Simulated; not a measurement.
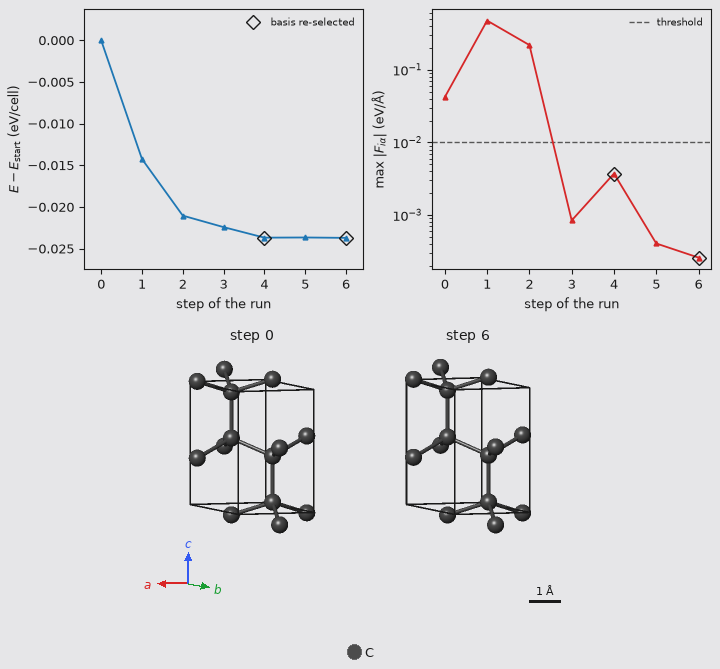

First and last geometry of a relaxation of solid C (set up in P6_3/mmc), with the history of the run. Style: ball-and-stick. Shown: the cell of the calculation, from a free direction.

The run lets cell and atoms move.

All numbers below come from Kohn-Sham DFT of a periodic cell, PBE, built-in PAW.

The input:
```yaml
crystal:
  lattice:
    - [2.5221, 0.0, 0.0]
    - [-1.26105, 2.1842026709, 0.0]
    - [0.0, 0.0, 4.1186]
  atoms:
    - { symbol: C, position: [0.6666666667, 0.3333333333, 0.9375] }
    - { symbol: C, position: [0.3333333333, 0.6666666667, 0.4375] }
    - { symbol: C, position: [0.6666666667, 0.3333333333, 0.5625] }
    - { symbol: C, position: [0.3333333333, 0.6666666667, 0.0625] }
hamiltonian:
  xc: pbe
  pseudopotentials: { kind: paw }
kpoints:
  mp_grid: { grid: [12, 12, 7] }
scf:
  occupations: { method: fermi_dirac, width: 0.05 }
output:
  forces: true
  stress: true
  eigenvalues: true
relax:
  f_tol: 0.01
  max_steps: 40
  cell: { stress_tol: 0.05 }
```

Run as
```bash
dft run input.yaml --threads 2 --pin off --max-ram 5632MiB --backend cpu --events-out ev --progress --plain --runs-dir out
```

### Did the run converge, and what did it change?

It converged. The energy falls by 23.7 meV per cell of the calculation in 4 accepted moves (6 points after the start). The largest force component goes from 0.042 to 0.00026 eV/Å. Pressure: 3.18 GPa at the start and 0.00 GPa at the end. The SCF was repeated twice at an unchanged geometry on a basis and grid sized afresh for the cell, which shifted the energy by 1.3 meV per cell of the calculation at most. No atom moves by more than 0.005 Å relative to the cell. Cell: a = b 2.522 → 2.512 Å (−0.4 %), c 4.119 → 4.180 Å (+1.5 %). Volume +0.7 %. Near-neighbour distances that change, for instance: C–C 1.544 → 1.566 Å. The space group stays P6_3/mmc (No. 194).

The PBE cell relaxation behind this (4 atoms in its input) needed 3.9 s on 2 threads of Arm Neoverse V2, with a peak memory of 0.29 GiB. The host was shared, and the program was a development build.
